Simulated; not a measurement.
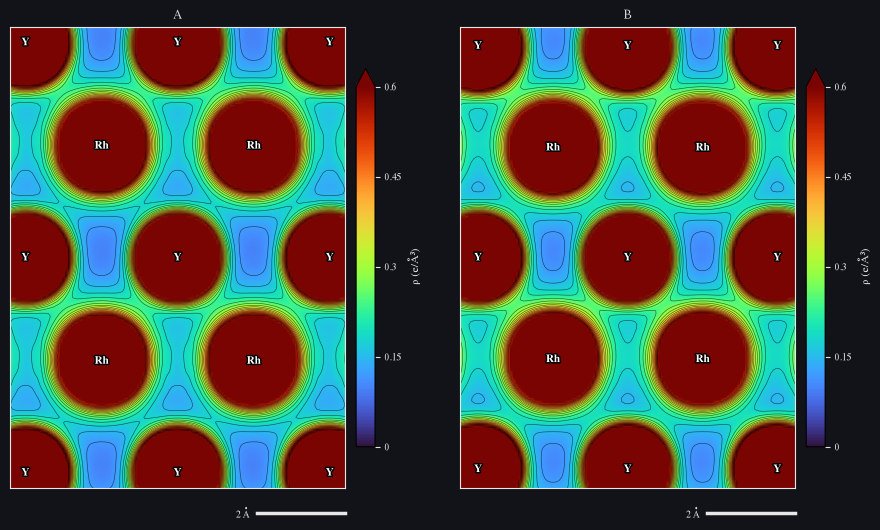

YRh. The valence charge density (pseudo) of two cells that differ in size, on the (101) plane of each (indices in the axes of the calculation cell), at one length scale and on one colour scale: A has 20.4 Å³ an atom and B 19.4.

Computed with an electronic-structure code, DFT PBEsol, scalar-relativistic, plane waves, PAW.

The larger cell:

```cif
data_structure
_symmetry_space_group_name_H-M 'P 1'
_symmetry_Int_Tables_number 1
_cell_length_a 3.4399
_cell_length_b 3.4399
_cell_length_c 3.4399
_cell_angle_alpha 90.000
_cell_angle_beta 90.000
_cell_angle_gamma 90.000
_cell_volume 40.70
loop_
_atom_site_label
_atom_site_type_symbol
_atom_site_fract_x
_atom_site_fract_y
_atom_site_fract_z
_atom_site_occupancy
Y1 Y 0.47881 0.50000 0.50000 1
Rh1 Rh 0.01831 0.00000 0.00000 1
```

The smaller cell: a = 3.383 Å, b = 3.383 Å, c = 3.383 Å, α = 90.00°, β = 90.00°, γ = 90.00°.

Q: What does the compression do to the bonding and the properties?

A: From the larger cell to the smaller, the shortest Y–Rh contact goes from 2.90 to 2.86 Å, and the density at its midpoint from 0.24 to 0.26 e/Å³; the pressure goes from −5.0 to 0.5 GPa.

Timing: two timed runs behind this (PBEsol single point; inputs of 2 atoms) needed 22 s of wall time each, on one thread of Intel Xeon Platinum 8175M (Skylake/Cascade Lake). Launch command: `dft run input.yaml --threads 1 --pin off --max-ram 2048MiB --backend cpu --events-out ev --progress --plain --runs-dir out`. The hosts were shared with other jobs. The program was a development build.
